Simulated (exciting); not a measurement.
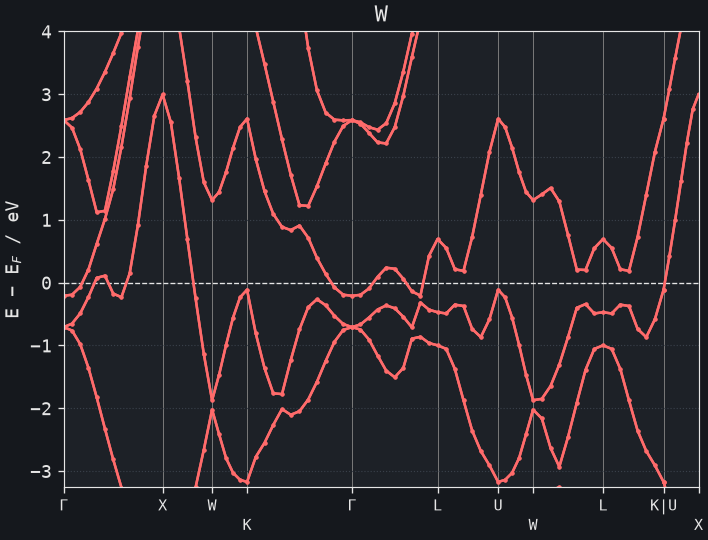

Band structure. Energies are counted from the Fermi level.

### Which Bravais lattice do the labels of the path belong to?

A face-centred cubic lattice: the path Γ–X–W–K–Γ–L–U–W–L–K|U–X runs through the special points of its Brillouin zone.

Structure: fcc W, space group Fm-3m, 1 atom in the primitive cell; cubic a = 4.060 Å.

exciting; PBE, all-electron LAPW+lo, shipped species files, valence relativity iora*, spin-orbit coupling, no magnetisation, 8×8×8 k mesh, Methfessel-Paxton smearing of 0.1 eV.

### Is there a gap at the Fermi level?

A metal: bands cross the Fermi level along this path.

### Which levels at W lie nearest to the Fermi level?

At W the nearest levels lie 1.87 eV below and 1.31 eV above the Fermi level.

The k mesh is thin for a metal, so its Fermi level is uncertain. This isn't the form of W at room conditions, which is bcc. Bands are joined in order of energy, so crossings between the computed points show as kinks or gaps.

Time and hardware: the PBE band structure with spin-orbit coupling behind this took 1.8 min on one thread of Arm Neoverse V1. Command: `OMP_NUM_THREADS=1 exciting_smp`. The host was shared, so the time is rough.
